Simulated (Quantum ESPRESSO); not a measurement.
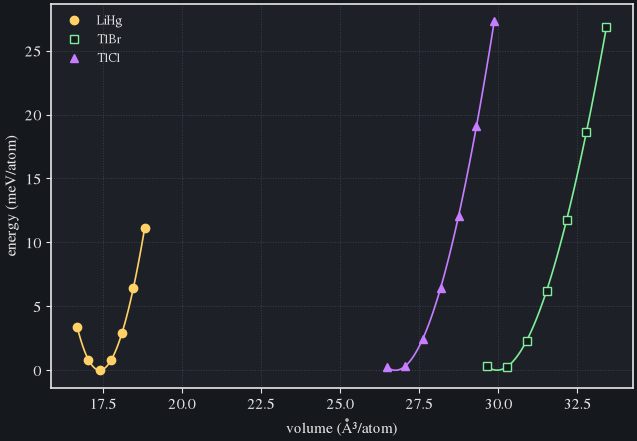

**Figure.** Energy against volume, with one curve for each compound, for LiHg, TlBr and TlCl (all in space group Pm-3m (No. 221)).

Settings that differ: LiHg: density cutoff 4030 eV, wave cutoff 1010 eV, k mesh 8×8×8; TlBr: density cutoff 3370 eV, wave cutoff 844 eV, k mesh 7×7×7; TlCl: density cutoff 3370 eV, wave cutoff 844 eV, k mesh 7×7×7.

The fitted equilibrium volumes, smallest first, are LiHg 17.403, TlCl 26.748, TlBr 29.959 Å³/atom. The fitted bulk moduli, smallest first, are TlBr 27.1, TlCl 30.2, LiHg 34.9 GPa.

Method: plane-wave DFT, no spin polarisation; energies at scaled volumes of the given cell, shape and fractions fixed, counted from the fit's minimum, third-order Birch-Murnaghan fit (Quantum ESPRESSO 7.5). Level: PBEsol.

occupations Fermi–Dirac; smearing width 0.05 eV; potentials PseudoDojo 0.4.1 SR PBEsol standard.

Caveats: spin-orbit coupling left out, heavy elements.

Time and hardware: 3 timed runs behind this (PBEsol equation of state; inputs of 2 atoms) needed 75 s to 2.4 min of wall time each, on one thread of various Arm Neoverse and Intel Xeon processors. Launch command: `OMP_NUM_THREADS=1 pw.x -in pw.in > pw.out`. The hosts were shared, so the times are rough.
